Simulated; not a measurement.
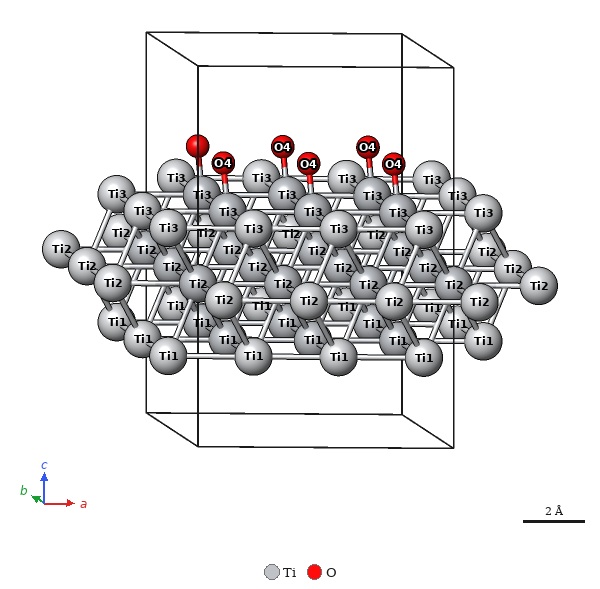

**Figure 1.** The structure (ball-and-stick view of the 3 × 2 repeat of the cell, with the vacuum cut short, seen slightly off an axis; neighbours outside the cell are drawn fainter; atoms are numbered from 1 in the order of the input).

## What a change does: single-point calculation on Ti3O

System: Ti3O (slab, 4 atoms in the cell).
Method of run 1: DFT, PBE, plane waves, PAW, PAW set soft_1, no spin polarisation.

The structure derives from an entry of the Crystallography Open Database. Text and figures count atoms from 1; the logs count them from 0 in places.

### Input file, run 1
```yaml
crystal:
  lattice:
    - [2.8192036113, 0.0, 0.0]
    - [-0.9397345371, 2.6579706548, 0.0]
    - [0.0, 0.0, 19.8263798066]
  atoms:
    - { symbol: Ti, position: [0.5, 0.5, 0.2017514059] }
    - { symbol: Ti, position: [0.0, 0.0, 0.3111715142] }
    - { symbol: Ti, position: [0.5, 0.5, 0.419964708] }
    - { symbol: O, position: [0.5, 0.6666666667, 0.497949838] }
kpoints:
  mp_grid: { grid: [10, 10, 1] }
hamiltonian:
  xc: pbe
  pseudopotentials: { kind: paw, paw: { folder: soft_1 } }
scf:
  occupations: { method: gaussian, width: 0.1 }
  mixing: { algorithm: anderson, beta: 0.7 }
output:
  forces: true
  eigenvalues: true
efield:
  axis: 3
  dipole_correction: true
  ramp_width: 0.04
```

Command:
```bash
dft run input.yaml --threads 1 --pin off --max-ram 3072MiB --backend cpu --events-out ev --progress --plain --runs-dir out
```

Hardware: 1 thread of Arm Neoverse V2, 24 GiB of memory available, shared host.

### Output, shortened to warnings, some set-up lines, iterations and results (run 1)
```
Basis set: ecut = 420 eV, 2913 PW (Γ), exchange–correlation on 40×40×270 points (8 copies of the dense FFT grid, shifted against one another)
Symmetry: 1 space group operations
k-points: 52 of 100 (time reversal used)
Initial density: superposition of atomic densities (neutral atoms: chi_scale 0, normalization atom)
[...]
SCF iter   1: F=—  HF=-8068.773453 eV  |F-HF|=—  |Δ(HF+E_count)|=         —  Δρ=8.73e-2  dr2=5.59e1  ethr=3.10e-3  p=0.000 e·Å  D=2.99e-7 V/Å  ΔV_dip=-0.00 eV  …
SCF iter   2: F=—  HF=-8068.251836 eV  |F-HF|=—  |Δ(HF+E_count)|=   5.22e-1  Δρ=1.13e-1  dr2=7.69e1  ethr=3.10e-3  p=-0.401 e·Å  D=-4.88e-1 V/Å  ΔV_dip=9.68 eV  …
SCF iter   3: F=—  HF=-8064.925477 eV  |F-HF|=—  |Δ(HF+E_count)|=    3.33e0  Δρ=2.30e-2  dr2=8.16e0  ethr=3.10e-3  p=-0.089 e·Å  D=-1.09e-1 V/Å  ΔV_dip=2.16 eV  …
SCF iter   4: F=—  HF=-8064.781363 eV  |F-HF|=—  |Δ(HF+E_count)|=   1.44e-1  Δρ=1.93e-2  dr2=2.19e0  ethr=3.10e-3  p=-0.153 e·Å  D=-1.86e-1 V/Å  ΔV_dip=3.68 eV  …
SCF iter   5: F=—  HF=-8064.697969 eV  |F-HF|=—  |Δ(HF+E_count)|=   8.34e-2  Δρ=6.50e-3  dr2=1.82e-1  ethr=3.10e-3  p=-0.145 e·Å  D=-1.76e-1 V/Å  ΔV_dip=3.49 eV  …
SCF iter   6: F=—  HF=-8064.690444 eV  |F-HF|=—  |Δ(HF+E_count)|=   7.53e-3  Δρ=3.33e-3  dr2=7.32e-2  ethr=4.33e-4  p=-0.159 e·Å  D=-1.94e-1 V/Å  ΔV_dip=3.84 eV  …
SCF iter   7: F=—  HF=-8064.687472 eV  |F-HF|=—  |Δ(HF+E_count)|=   2.97e-3  Δρ=8.62e-4  dr2=9.79e-4  ethr=1.74e-4  p=-0.173 e·Å  D=-2.10e-1 V/Å  ΔV_dip=4.17 eV  …
SCF iter   8: F=—  HF=-8064.688067 eV  |F-HF|=—  |Δ(HF+E_count)|=   5.95e-4  Δρ=4.67e-4  dr2=3.39e-4  ethr=2.33e-6  p=-0.174 e·Å  D=-2.12e-1 V/Å  ΔV_dip=4.21 eV  …
SCF iter   9: F=—  HF=-8064.688379 eV  |F-HF|=—  |Δ(HF+E_count)|=   3.12e-4  Δρ=2.00e-4  dr2=1.93e-4  ethr=8.08e-7  p=-0.174 e·Å  D=-2.12e-1 V/Å  ΔV_dip=4.20 eV  …
SCF iter  10: F=—  HF=-8064.688422 eV  |F-HF|=—  |Δ(HF+E_count)|=   4.33e-5  Δρ=9.07e-5  dr2=2.89e-5  ethr=4.60e-7  p=-0.173 e·Å  D=-2.11e-1 V/Å  ΔV_dip=4.19 eV  …
SCF iter  11: F=—  HF=-8064.688431 eV  |F-HF|=—  |Δ(HF+E_count)|=   9.01e-6  Δρ=3.68e-5  dr2=4.11e-6  ethr=6.87e-8  p=-0.173 e·Å  D=-2.11e-1 V/Å  ΔV_dip=4.18 eV  …
SCF iter  12: F=—  HF=-8064.688436 eV  |F-HF|=—  |Δ(HF+E_count)|=   4.74e-6  Δρ=1.04e-5  dr2=5.02e-7  ethr=9.78e-9  p=-0.173 e·Å  D=-2.11e-1 V/Å  ΔV_dip=4.18 eV  …
SCF iter  13: F=-8064.688436 eV  HF=-8064.688436 eV  |F-HF|=1.62e-7  |Δ(HF+E_count)|=   2.52e-7  Δρ=6.05e-6  dr2=5.63e-8  ethr=2.38e-10  p=-0.173 e·Å  D=-2.11e-1 V/Å  …
SCF 1 converged in 13 iterations: F = -8064.688436 eV  dr2 = 5.63e-8
SCF converged after 13 iterations
Stability not checked: this state was not tested for a lower state beside it, because the mixer in use, unlike msr1, does not test its closes by its own steps (another_mixer; see scf.mixing.algorithm and scf.lower_state_search)
Free energy (F): -8064.688436 eV
Harris-Foulkes:  -8064.688436 eV  (|F-HF|=1.62e-7)
Internal energy: -8064.648246 eV  (E = F + TS)
E sigma→0 (E₀):  -8064.668341 eV
Entropy (-TS):   -0.040190 eV (-10.048 meV/atom)
Fermi energy:    0.953314 eV
Dipole field:    D = -0.210875 V/Å  (p = -0.173134 e·Å, saw-weighted, corrected)
Work function:   Φ+ = 8.4288 eV   Φ− = 4.2478 eV
Levels:          The Fermi level and band energies are counted from a zero that moves with the ramp; work functions are not
--- Per-component energies (eV) ---
  E_band       = -946.331945
  E_kinetic    = 1015.177669
  E_local      = -30802.147442  (includes V_loc(G=0)·N_el)
  E_nonlocal   = 236.796687
  E_hartree    = 14850.195607
  E_xc         = -419.388795
  E_vxc        = -526.705121  (∫ρ·V_xc dr)
  E_paw        = -3290.614193  (= ΣΔE_a)
  E_vpaw       = -567.726945  (= ΣTr[D̂ρ^β])
  E_aug_tail   = 0.000502  (compensation charges beyond the density's cutoff)
  E_efield     = 0.018255  (sawtooth field / dipole correction)
  E_vefield    = -2.101492  (∫n·V_field dr)
  E_ewald      = 10345.313463
  E_smearing   = -0.040190  (= −TS)
  E_closure    = -0.000000  (closes the sum)
  Σ components = -8064.688436   (vs F -8064.688436, Δ=0.00e0)
--- Forces (eV/Å), atoms counted from 1 ---
  atom   1  Ti    -0.02917255    -0.01937299    -0.02094712
  atom   2  Ti     0.18436294     0.08911280    -1.12151091
  atom   3  Ti     0.37039730    -1.07520435     1.14272479
  atom   4  O     -0.52559113     1.00546811    -0.00024900
  max |Σ_I F_I| component: 1.78e-5 eV/Å
```

The input of run 2 differs as follows (lines with − go, lines with + come):
```diff
-    - { symbol: O, position: [0.5, 0.6666666667, 0.497949838] }
+    - { symbol: O, position: [0.8333333333, 0.8333333333, 0.4833172048] }
-  xc: pbe
+  xc: revpbe
-  mixing: { algorithm: anderson, beta: 0.7 }
```

Predict how the results change.

The total energies belong to different methods, so their difference says nothing on which is more stable or more accurate. The largest force goes from 1.612 to 2.939 eV/Å. The functional changes from PBE to revPBE. The SCF takes 16 iterations against 13. The irreducible k-points go from 52 to 31.

### Output, shortened to warnings, some set-up lines, iterations and results (run 2)
```
Basis set: ecut = 420 eV, 2913 PW (Γ), exchange–correlation on 40×40×270 points (8 copies of the dense FFT grid, shifted against one another)
Symmetry: 2 space group operations
k-points: 31 of 100 (time reversal used)
Initial density: superposition of atomic densities (neutral atoms: chi_scale 0, normalization atom)
[...]
SCF iter   1: F=—  HF=-8080.234120 eV  |F-HF|=—  |Δ(HF+E_count)|=         —  Δρ=8.59e-2  dr2=4.59e1  ethr=3.10e-3  p=-0.000 e·Å  D=-2.09e-7 V/Å  ΔV_dip=0.00 eV  …
SCF iter   2: F=—  HF=-8085.034220 eV  |F-HF|=—  |Δ(HF+E_count)|=    4.80e0  Δρ=1.15e-1  dr2=2.17e2  ethr=3.10e-3  p=-0.387 e·Å  D=-4.72e-1 V/Å  ΔV_dip=9.35 eV  …
SCF iter   3: F=—  HF=-8077.242975 eV  |F-HF|=—  |Δ(HF+E_count)|=    7.79e0  Δρ=4.34e-2  dr2=1.77e1  ethr=3.10e-3  p=-0.046 e·Å  D=-5.62e-2 V/Å  ΔV_dip=1.11 eV  …
SCF iter   4: F=—  HF=-8076.643103 eV  |F-HF|=—  |Δ(HF+E_count)|=   6.00e-1  Δρ=1.21e-2  dr2=8.47e-1  ethr=3.10e-3  p=0.199 e·Å  D=2.42e-1 V/Å  ΔV_dip=-4.80 eV  …
SCF iter   5: F=—  HF=-8076.389275 eV  |F-HF|=—  |Δ(HF+E_count)|=   2.54e-1  Δρ=7.32e-3  dr2=4.40e-1  ethr=2.02e-3  p=0.078 e·Å  D=9.50e-2 V/Å  ΔV_dip=-1.88 eV  …
[... 7 lines ...]
SCF iter  13: F=—  HF=-8076.276987 eV  |F-HF|=—  |Δ(HF+E_count)|=   1.75e-5  Δρ=4.60e-5  dr2=1.09e-5  ethr=3.02e-7  p=-0.108 e·Å  D=-1.31e-1 V/Å  ΔV_dip=2.60 eV  …
SCF iter  14: F=—  HF=-8076.277011 eV  |F-HF|=—  |Δ(HF+E_count)|=   2.43e-5  Δρ=2.39e-5  dr2=2.81e-6  ethr=2.59e-8  p=-0.108 e·Å  D=-1.31e-1 V/Å  ΔV_dip=2.61 eV  …
SCF iter  15: F=—  HF=-8076.277011 eV  |F-HF|=—  |Δ(HF+E_count)|=   1.42e-9  Δρ=7.02e-6  dr2=1.09e-7  ethr=6.69e-9  p=-0.108 e·Å  D=-1.32e-1 V/Å  ΔV_dip=2.61 eV  …
SCF iter  16: F=-8076.277011 eV  HF=-8076.277011 eV  |F-HF|=1.63e-8  |Δ(HF+E_count)|=   6.06e-8  Δρ=2.45e-6  dr2=1.56e-8  ethr=2.38e-10  p=-0.108 e·Å  D=-1.32e-1 V/Å  …
SCF 1 converged in 16 iterations: F = -8076.277011 eV  dr2 = 1.56e-8
SCF converged after 16 iterations
Free energy (F): -8076.277011 eV
Harris-Foulkes:  -8076.277011 eV  (|F-HF|=1.63e-8)
Internal energy: -8076.240852 eV  (E = F + TS)
E sigma→0 (E₀):  -8076.258931 eV
Entropy (-TS):   -0.036160 eV (-9.040 meV/atom)
Fermi energy:    1.678120 eV
Dipole field:    D = -0.131747 V/Å  (p = -0.108168 e·Å, saw-weighted, corrected)
Work function:   Φ+ = 6.7692 eV   Φ− = 4.1572 eV
Levels:          The Fermi level and band energies are counted from a zero that moves with the ramp; work functions are not
--- Per-component energies (eV) ---
  E_band       = -934.799364
  E_kinetic    = 1014.851752
  E_local      = -31669.274344  (includes V_loc(G=0)·N_el)
  E_nonlocal   = 232.712254
  E_hartree    = 15290.088773
  E_xc         = -420.763839
  E_vxc        = -527.549884  (∫ρ·V_xc dr)
  E_paw        = -3299.852445  (= ΣΔE_a)
  E_vpaw       = -564.982578  (= ΣTr[D̂ρ^β])
  E_aug_tail   = 0.000512  (compensation charges beyond the density's cutoff)
  E_efield     = 0.007125  (sawtooth field / dipole correction)
  E_vefield    = -0.748175  (∫n·V_field dr)
  E_ewald      = 10776.118219
  E_core_change = -0.128858  (= ΣΔE_core)
  E_smearing   = -0.036160  (= −TS)
  E_closure    = 0.000000  (closes the sum)
  Σ components = -8076.277011   (vs F -8076.277011, Δ=0.00e0)
--- Forces (eV/Å), atoms counted from 1 ---
  atom   1  Ti    -0.06448502    -0.09119559    -0.01957765
  atom   2  Ti     0.23371509     0.33052305    -1.28384767
  atom   3  Ti    -1.57753118    -2.23096599     1.08121988
  atom   4  O      1.40828179     1.99161121     0.22215934
  max |Σ_I F_I| component: 4.61e-5 eV/Å
```

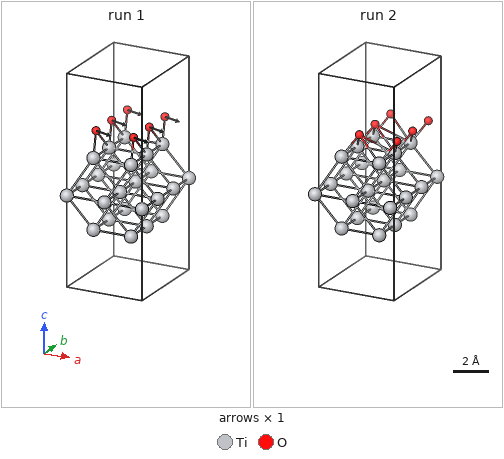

**Figure 2.** The two input geometries at one scale (ball-and-stick view of the 2 × 3 repeat of the cell, with the vacuum cut short, seen slightly off an axis). The black arrows on the first give the shifts of the atoms relative to the cell, at true length. The atom that moves furthest is the O atom (0.95 Å). Ti stays in place. The cell doesn't change. Among the contacts that change: O–Ti 3.383 → 2.507 Å, O–Ti 3.383 → 2.678 Å, O–Ti 2.812 → 2.678 Å, O–Ti 1.616 → 1.660 Å.

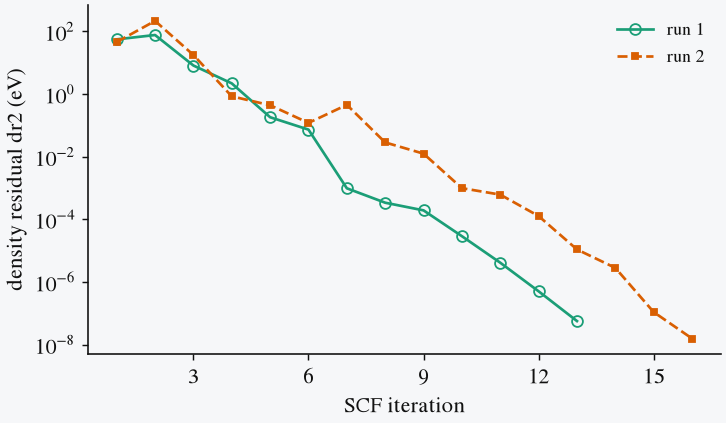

**Figure 3.** Convergence of the two runs: density residual dr2 against the SCF iteration. Run 1 takes 13 iterations in all, and run 2 takes 16.

### The two runs side by side

| quantity | run 1 | run 2 |
| --- | --- | --- |
| outcome | converged | converged |
| free energy per atom (eV) | −2016.1721 | −2019.0693 |
| energy per atom, smearing taken to zero (eV) | −2016.1671 | −2019.0647 |
| gap on the mesh (eV) | 0.00 | 0.00 |
| largest force (eV/Å) | 1.612 | 2.939 |
| SCF iterations | 13 | 16 |
| irreducible k-points | 52 | 31 |
| plane waves at Γ | 2913 | 2913 |
| wall time (shared host) | 29 s | 22 s |
